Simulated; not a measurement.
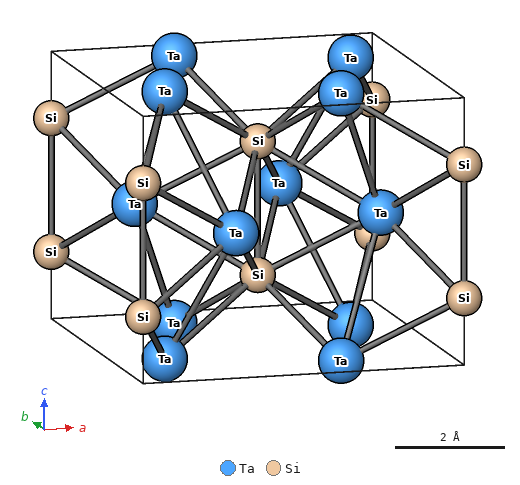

Reference structure: a symmetric starting cell of Ta$_{2}$Si. A ball-and-stick model of the conventional cell (2 times the calculation's cell), seen slightly off an axis. Lengths and directions refer to the drawn axes.

Level of theory: DFT LDA, scalar-relativistic, plane waves, PAW. Set-up: plane-wave cutoff 420 eV; k-point mesh 10 × 10 × 10; occupations gaussian; smearing width 0.1 eV; no spin polarisation.

Change: All lengths are scaled by +2.0 % (volume +6.1 %), the atoms keeping their fractional coordinates. No relaxation follows. The starting cell wasn't computed here and needn't be at equilibrium, so the pressure needn't be due to the change alone.

### Predict the response.

The pressure is −18.3 GPa (not all of it need come from the change, since the unchanged cell can be under pressure at this level too). The principal stresses (compression positive) are −17.2 GPa along c and −18.8 GPa across it. The largest forces, 0.07 eV/Å, act on 4 Ta atoms of the calculation's cell. Near-neighbour distances before and after: Ta–Ta 2.941 → 2.999 Å, Ta–Ta 2.857 → 2.914 Å, Si–Ta 2.632 → 2.684 Å, Si–Si 2.524 → 2.574 Å. The space group stays I4/mcm (No. 140).

The changed structure in the same view:

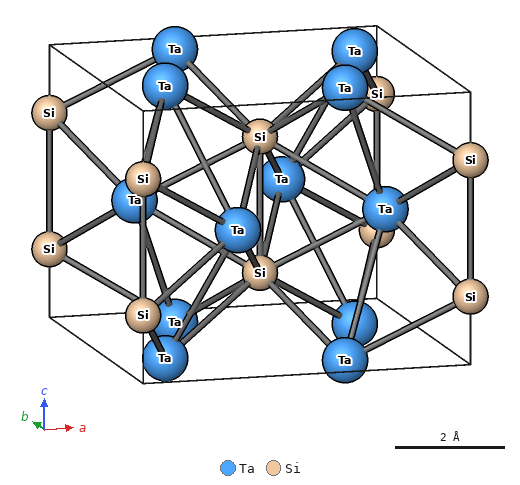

The LDA single point behind this (6 atoms in its input) needed 18 s (wall time) on one thread (processor not recorded). The program was a development build.
